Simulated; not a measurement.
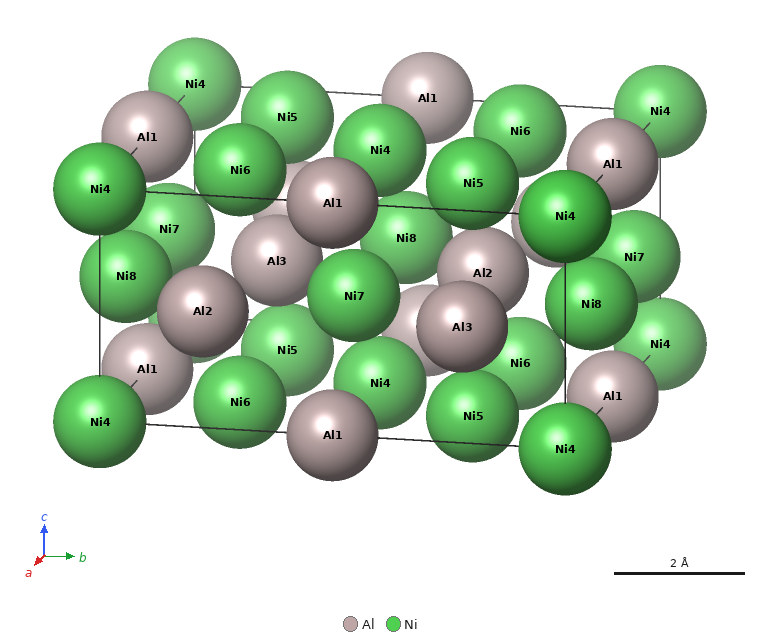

The input geometry of run 1 (spheres-only view of the cell 2 times as large as that of the calculation, set on its symmetry axes, seen slightly off an axis; atoms are numbered from 1 in the order of the input). An atom can appear more than once, as a periodic image.

# Two runs on Al₃Ni₅

System: Al₃Ni₅ (Cmmm, 8 atoms in the cell).
Method of run 1: DFT PBE, scalar-relativistic, plane waves, PAW, no spin polarisation.

The structure derives from a Materials Project entry. Text and figures count atoms from 1; the logs count them from 0 in places.

### The input, run 1
```yaml
crystal:
  lattice:
    - [3.2778494058, -3.7004715487, 0.0]
    - [3.2778494058, 3.7004715487, 0.0]
    - [0.0, 0.0, 3.72527337]
  atoms:
    - { symbol: Al, position: [0.5, 0.5, 0.0] }
    - { symbol: Al, position: [0.77873701, 0.22126299, 0.5] }
    - { symbol: Al, position: [0.22126299, 0.77873701, 0.5] }
    - { symbol: Ni, position: [0.0, 0.0, 0.0] }
    - { symbol: Ni, position: [0.0, 0.5, 0.0] }
    - { symbol: Ni, position: [0.5, 0.0, 0.0] }
    - { symbol: Ni, position: [0.27589205, 0.27589205, 0.5] }
    - { symbol: Ni, position: [0.72410795, 0.72410795, 0.5] }
basis:
  ecutwfc: 420
kpoints:
  mp_grid: { grid: [8, 8, 10] }
hamiltonian:
  xc: pbe
scf:
  occupations: { method: gaussian, width: 0.1 }
output:
  forces: true
  stress: true
  eigenvalues: true
relax:
  adjacent_minimum: "off"
  f_tol: 0.01
  max_steps: 60
  cell: { stress_tol: 0.05 }
```

Launched with:
```bash
dft run input.yaml --threads 2 --pin off --max-ram 5120MiB --backend cpu --events-out ev --progress --plain --runs-dir out
```

Hardware: 2 threads of Intel Xeon @ 2.50GHz (Skylake/Cascade Lake), 189 GiB of memory available, shared host.

### Output, shortened to warnings, some set-up lines, iterations and results (run 1)
```
Basis set: ecut = 420 eV, 1775 PW (Γ), exchange–correlation on 72×72×50 points (8 copies of the dense FFT grid, shifted against one another)
Symmetry: 8 space group operations
k-points: 126 of 640
Initial density: superposition of atomic densities (neutral atoms: chi_scale 0, normalization atom), corrected by the library's trained network
[...]
SCF iter   1: F=—  HF=-30815.553573 eV  |F-HF|=—  |Δ(HF+E_count)|=         —  Δρ=1.00e-2  dr2=7.28e-2  ethr=1.77e-3  ⟨swp⟩=6.0  Hψ=28310  notcnv=0  defer=82
SCF iter   2: F=—  HF=-30815.547949 eV  |F-HF|=—  |Δ(HF+E_count)|=   5.62e-3  Δρ=3.54e-3  dr2=1.11e-2  ethr=7.35e-5  ⟨swp⟩=1.9  Hψ=9144  notcnv=0  defer=122
SCF iter   3: F=—  HF=-30815.546969 eV  |F-HF|=—  |Δ(HF+E_count)|=   9.79e-4  Δρ=7.42e-4  dr2=7.50e-4  ethr=1.12e-5  ⟨swp⟩=1.4  Hψ=7258  notcnv=0  defer=122
SCF iter   4: F=—  HF=-30815.546926 eV  |F-HF|=—  |Δ(HF+E_count)|=   4.36e-5  Δρ=2.02e-4  dr2=3.49e-5  ethr=7.58e-7  ⟨swp⟩=2.3  Hψ=10706  notcnv=0  defer=122
SCF iter   5: F=—  HF=-30815.547079 eV  |F-HF|=—  |Δ(HF+E_count)|=   1.53e-4  Δρ=1.51e-4  dr2=1.42e-5  ethr=3.52e-8  ⟨swp⟩=2.0  Hψ=11134  notcnv=0  defer=122
[... 31 lines ...]
SCF iter   4: F=—  HF=-30815.619584 eV  |F-HF|=—  |Δ(HF+E_count)|=   2.61e-7  Δρ=1.25e-6  dr2=1.13e-9  ethr=4.55e-11  ⟨swp⟩=2.0  Hψ=13755  notcnv=0
SCF iter   5: F=—  HF=-30815.619584 eV  |F-HF|=—  |Δ(HF+E_count)|=  2.84e-10  Δρ=4.78e-7  dr2=1.48e-10  ethr=1.14e-12  ⟨swp⟩=2.0  Hψ=11022  notcnv=0
SCF iter   6: F=-30815.619584 eV  HF=-30815.619584 eV  |F-HF|=2.18e-11  |Δ(HF+E_count)|=  1.46e-11  Δρ=1.11e-7  dr2=1.42e-11  ethr=1.00e-12  ⟨swp⟩=4.4  Hψ=27653  notcnv=0
SCF 5 converged in 6 iterations: F = -30815.619584 eV  dr2 = 1.42e-11
relax step   5: F+E_penalty+E_count = -30815.61958434 eV  Δ(F+E_penalty+E_count) = -1.378e-3 eV  max|allowed force component| = 3.250e-3 eV/Å  Δτ_max = 0.0000 Å  P = +0.010 …
basis re-selected at this cell: Δ(F+E_penalty+E_count) = -1.378e-3 eV, ΔP = +0.012 GPa vs the last step (what re-selecting the basis moved, of the pressure what is left beyond the Pulay correction that the steps carried, after the strain that the cell walked since its last selection, with what the …
SCF converged after 6 iterations
Free energy (F): -30815.619584 eV
Harris-Foulkes:  -30815.619584 eV  (|F-HF|=2.18e-11)
Internal energy: -30815.598157 eV  (E = F + TS)
E sigma→0 (E₀):  -30815.608871 eV
Entropy (-TS):   -0.021428 eV (-2.678 meV/atom)
Fermi energy:    14.784296 eV
--- Per-component energies (eV) ---
  E_band       = -1642.349767
  E_kinetic    = 1497.990442
  E_local      = -21445.455218  (includes V_loc(G=0)·N_el)
  E_nonlocal   = 3214.159493
  E_hartree    = 9194.141303
  E_xc         = -548.473413
  E_vxc        = -640.565234  (∫ρ·V_xc dr)
  E_paw        = -9561.052722  (= ΣΔE_a)
  E_vpaw       = -2656.764479  (= ΣTr[D̂ρ^β])
  E_aug_tail   = 0.002563  (compensation charges beyond the density's cutoff)
  E_ewald      = -13166.910605
  E_smearing   = -0.021428  (= −TS)
  E_closure    = -0.000000  (closes the sum)
  Σ components = -30815.619584   (vs F -30815.619584, Δ=0.00e0)
--- Forces (eV/Å), atoms counted from 1 ---
  atom   1  Al     0.00000000     0.00000000     0.00000000
  atom   2  Al    -0.00000000    -0.00028241     0.00000000
  atom   3  Al     0.00000000     0.00028241    -0.00000000
  atom   4  Ni     0.00000000    -0.00000000     0.00000000
  atom   5  Ni     0.00000000     0.00000000     0.00000000
  atom   6  Ni     0.00000000    -0.00000000     0.00000000
  atom   7  Ni    -0.00325008    -0.00000000    -0.00000000
  atom   8  Ni     0.00325008     0.00000000     0.00000000
  max |Σ_I F_I| component: 8.67e-19 eV/Å
--- Stress (GPa, compression-positive) ---
        0.038080       0.000000       0.000000
        0.000000      -0.006239      -0.000000
        0.000000      -0.000000      -0.002398
  P = ⅓ Tr σ = 0.0098 GPa (0.098 kbar)
--- Relaxed structure (4 steps of the walk, 4 accepted, 1 SCFs on fresh bases) ---
[...]
```

Run 2 used a changed input.

### The two runs side by side

```tsv
quantity	run 1	run 2
outcome	converged	converged
free energy per atom (eV)	−3851.9524	−3851.9395
energy per atom, smearing taken to zero (eV)	−3851.9511	−3851.9381
gap on the mesh (eV)	0.00	0.00
pressure (GPa)	0.01	0.01
volume per atom (Å³)	11.73	11.74
largest force (eV/Å)	0.003	0.001
SCF iterations	31	64
irreducible k-points	126	126
wall time (shared host)	3.1 min	4.9 min
```

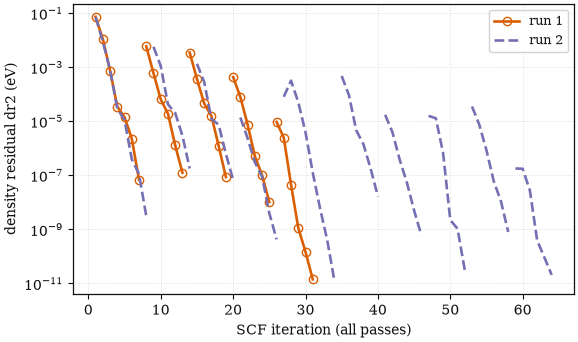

Convergence of the two runs: density residual dr2 against the SCF iteration. A break in a curve parts two SCF passes. Run 1 takes 31 iterations in all, and run 2 takes 64.

What was changed in the input?

The change (lines with − go, lines with + come):
```diff
-  ecutwfc: 420
+  ecutwfc: 350
```

The free energy of run 2 is 13.0 meV per atom higher, which measures how much it depends on this numerical setting. More plane waves can only lower the energy of a fixed Hamiltonian, so the higher cutoff gives the lower value. The SCF takes 64 iterations over all geometry steps against 31. On the same kind of shared host run 2 took about 1.6 times as long.

### Output, shortened to warnings, some set-up lines, iterations and results (run 2)
```
Warning: basis.ecutwfc = 350 eV is below the records' recommended 420 eV, and the density's cutoff is lower with it unless basis.ecutrho_ratio is high enough to keep the records' density cutoff: compare with a run at a higher cutoff
Basis set: ecut = 350 eV, 1367 PW (Γ), exchange–correlation on 64×64×48 points (8 copies of the dense FFT grid, shifted against one another)
Symmetry: 8 space group operations
k-points: 126 of 640
Initial density: superposition of atomic densities (neutral atoms: chi_scale 0, normalization atom), corrected by the library's trained network
[...]
SCF iter   1: F=—  HF=-30815.448133 eV  |F-HF|=—  |Δ(HF+E_count)|=         —  Δρ=9.85e-3  dr2=7.03e-2  ethr=1.77e-3  ⟨swp⟩=5.9  Hψ=27908  notcnv=0  defer=75
SCF iter   2: F=—  HF=-30815.441344 eV  |F-HF|=—  |Δ(HF+E_count)|=   6.79e-3  Δρ=3.12e-3  dr2=8.91e-3  ethr=7.10e-5  ⟨swp⟩=1.2  Hψ=8757  notcnv=0  defer=118
SCF iter   3: F=—  HF=-30815.440720 eV  |F-HF|=—  |Δ(HF+E_count)|=   6.23e-4  Δρ=7.98e-4  dr2=7.87e-4  ethr=9.00e-6  ⟨swp⟩=1.3  Hψ=7207  notcnv=0  defer=118
SCF iter   4: F=—  HF=-30815.440651 eV  |F-HF|=—  |Δ(HF+E_count)|=   6.89e-5  Δρ=1.97e-4  dr2=2.98e-5  ethr=7.94e-7  ⟨swp⟩=1.8  Hψ=9371  notcnv=0  defer=118
SCF iter   5: F=—  HF=-30815.440062 eV  |F-HF|=—  |Δ(HF+E_count)|=   5.90e-4  Δρ=1.09e-4  dr2=1.10e-5  ethr=3.01e-8  ⟨swp⟩=2.0  Hψ=12314  notcnv=0  defer=118
[... 74 lines ...]
SCF iter   4: F=—  HF=-30815.515814 eV  |F-HF|=—  |Δ(HF+E_count)|=   1.63e-7  Δρ=6.38e-7  dr2=3.91e-10  ethr=2.71e-11  ⟨swp⟩=2.3  Hψ=10843  notcnv=0
SCF iter   5: F=—  HF=-30815.515814 eV  |F-HF|=—  |Δ(HF+E_count)|=  2.91e-11  Δρ=3.51e-7  dr2=9.14e-11  ethr=1.00e-12  ⟨swp⟩=1.1  Hψ=7642  notcnv=0
SCF iter   6: F=-30815.515814 eV  HF=-30815.515814 eV  |F-HF|=1.09e-11  |Δ(HF+E_count)|=  4.37e-11  Δρ=1.52e-7  dr2=2.08e-11  ethr=1.00e-12  ⟨swp⟩=3.9  Hψ=21703  notcnv=0
SCF 10 converged in 6 iterations: F = -30815.515814 eV  dr2 = 2.08e-11
relax step  10: F+E_penalty+E_count = -30815.51581444 eV  Δ(F+E_penalty+E_count) = -9.399e-4 eV  max|allowed force component| = 5.892e-4 eV/Å  Δτ_max = 0.0000 Å  P = +0.005 …
basis re-selected at this cell: Δ(F+E_penalty+E_count) = -9.399e-4 eV, ΔP = +0.002 GPa vs the last step (what re-selecting the basis moved, of the pressure what is left beyond the Pulay correction that the steps carried, after the strain that the cell walked since its last selection, with what the …
SCF converged after 6 iterations
Free energy (F): -30815.515814 eV
Harris-Foulkes:  -30815.515814 eV  (|F-HF|=1.09e-11)
Internal energy: -30815.494342 eV  (E = F + TS)
E sigma→0 (E₀):  -30815.505078 eV
Entropy (-TS):   -0.021473 eV (-2.684 meV/atom)
Fermi energy:    14.764157 eV
--- Per-component energies (eV) ---
  E_band       = -1644.256055
  E_kinetic    = 1497.844692
  E_local      = -21462.710552  (includes V_loc(G=0)·N_el)
  E_nonlocal   = 3223.027598
  E_hartree    = 9204.801079
  E_xc         = -548.160929
  E_vxc        = -640.150741  (∫ρ·V_xc dr)
  E_paw        = -9568.474307  (= ΣΔE_a)
  E_vpaw       = -2671.871644  (= ΣTr[D̂ρ^β])
  E_aug_tail   = 0.001868  (compensation charges beyond the density's cutoff)
  E_ewald      = -13161.823790
  E_smearing   = -0.021473  (= −TS)
  E_closure    = 0.000000  (closes the sum)
  Σ components = -30815.515814   (vs F -30815.515814, Δ=0.00e0)
--- Forces (eV/Å), atoms counted from 1 ---
  atom   1  Al     0.00000000     0.00000000     0.00000000
  atom   2  Al    -0.00000000    -0.00058916     0.00000000
  atom   3  Al     0.00000000     0.00058916    -0.00000000
  atom   4  Ni    -0.00000000     0.00000000     0.00000000
  atom   5  Ni     0.00000000     0.00000000     0.00000000
  atom   6  Ni     0.00000000     0.00000000     0.00000000
  atom   7  Ni    -0.00027620    -0.00000000     0.00000000
  atom   8  Ni     0.00027620     0.00000000    -0.00000000
  max |Σ_I F_I| component: 1.26e-29 eV/Å
--- Stress (GPa, compression-positive) ---
        0.033994      -0.000000       0.000000
       -0.000000      -0.014697      -0.000000
        0.000000      -0.000000      -0.003078
  P = ⅓ Tr σ = 0.0054 GPa (0.054 kbar)
--- Relaxed structure (7 steps of the walk, 7 accepted, 3 SCFs on fresh bases) ---
  F+E_penalty+E_count = -30815.51581444 eV   max|allowed force component| = 5.892e-4 eV/Å   (the final SCF, on the basis selected at the relaxed cell)
  cell:  # Å, volume = 93.9088 Å³
    - [3.3351535569848387, -3.7386833460770963, -5.1539949472665866e-18]
[...]
```

For both runs: The run has no spin polarisation, so a magnetic state may lie lower. For run 2: Warnings: the cutoff is below the recommended one.
